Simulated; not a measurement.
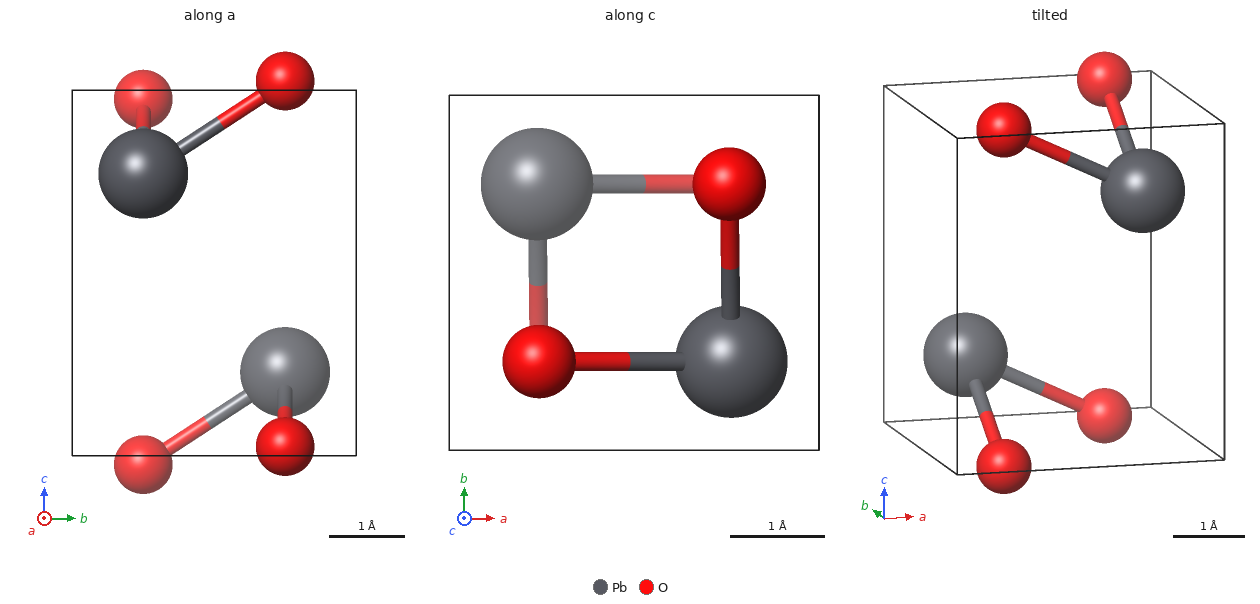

The crystal in a ball-and-stick representation, seen along the a axis, along the c axis and slightly off an axis. The conventional unit cell is outlined; an atom on or near a face, edge or corner is repeated at each equivalent position.

Cell constants: a = 3.941 Å, b = 3.784 Å, c = 4.875 Å, α = 90.00°, β = 90.18°, γ = 90.00°.

What composition does the cell have?

PbO. The cell holds 2 Pb, 2 O, counting shared atoms by their share.

Which space group does it belong to?

P2_1/m (No. 11), with Pb on 2e and O on 2e.

What kind of network do the bonds form?

The bonds build PbO layers parallel to (001).

Starting structure: a measured structure from the Crystallography Open Database. The cell was then strained or its atoms displaced on purpose. A calculation with the program used it as input.

At this level of theory the cell isn't at rest (compressed, at 18 GPa and force components up to 2.6 eV/Å), so its distances can differ from those at equilibrium, the more so the softer the solid.

Timing: the PBE single point behind this (4 atoms in its input) took 9.4 s (wall time) on one thread (processor not recorded). The program was a development build.
